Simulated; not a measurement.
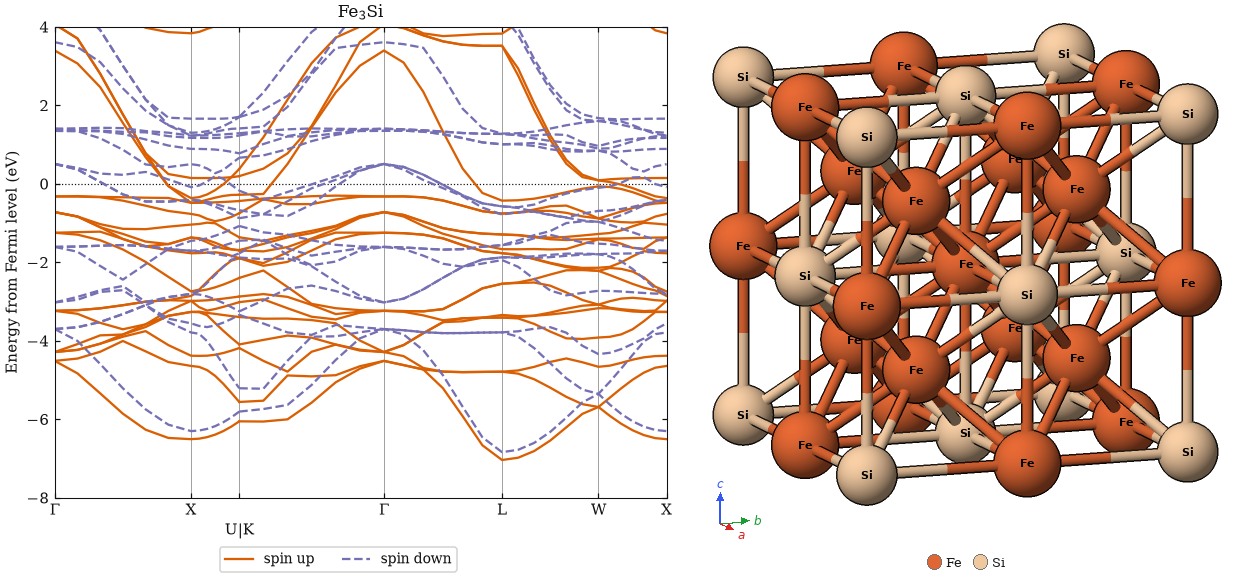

Band structure, beside the structure. Energies are counted from the Fermi level. The path has few k points, so lines between them are rough.

The input:

```
crystal:
  lattice:
    - [0.0, 2.8274990287, 2.8274990287]
    - [2.8274990287, 0.0, 2.8274990287]
    - [2.8274990287, 2.8274990287, 0.0]
  atoms:
    - { symbol: Fe, position: [0.5, 0.5, 0.5], spin: 2.82 }
    - { symbol: Fe, position: [0.25, 0.25, 0.25], spin: 1.51 }
    - { symbol: Fe, position: [0.75, 0.75, 0.75], spin: 1.51 }
    - { symbol: Si, position: [0.0, 0.0, 0.0] }
basis:
  ecutwfc: 420
  ecutrho_ratio: 4
kpoints:
  mp_grid: { grid: [10, 10, 10] }
  band_path:
    path:
      - [[0.0, 0.0, 0.0], [0.5, 0.0, 0.5], [0.625, 0.25, 0.625]]
      - [[0.375, 0.375, 0.75], [0.0, 0.0, 0.0], [0.5, 0.5, 0.5], [0.5, 0.25, 0.75], [0.5, 0.0, 0.5]]
    npoints: 6
hamiltonian:
  xc: pbesol
scf:
  occupations: { method: gaussian, width: 0.05 }
  lower_state_search: "off"
output:
  forces: true
  stress: true
  eigenvalues: true
  populations: true
  eigenstates:
    nscf_kmesh: { grid: [10, 10, 10] }
    top_band: c56
    exchange_couplings: { magnetic: [{ site: 0 }, { site: 1 }, { site: 2 }] }
    magnetocrystalline_anisotropy: {}
magnetization:
  spin_polarized: true
checkpoint:
  read: start.run
  write: ck
  compress: false
  write_wavefunctions: false
  write_every: 100000
```

Launched with:
```bash
dft run input.yaml --threads 4 --pin off --max-ram 9216MiB --backend cpu --events-out ev --progress --plain --runs-dir out
```

Is there a gap at the Fermi level?

A metal: bands cross the Fermi level along this path.

Which levels at Γ lie nearest to the Fermi level?

At Γ the nearest levels lie 0.33 eV below and 0.50 eV above the Fermi level.

The cell is at −14 GPa in this functional.

Timing: the run behind this (4 atoms in its input, 3 SCF iterations) took 2.3 min of wall time on 4 threads of Intel Xeon Platinum 8259CL (Skylake/Cascade Lake), with a peak memory of 1.5 GiB. The host was shared, so the time is rough. The program was a development build.
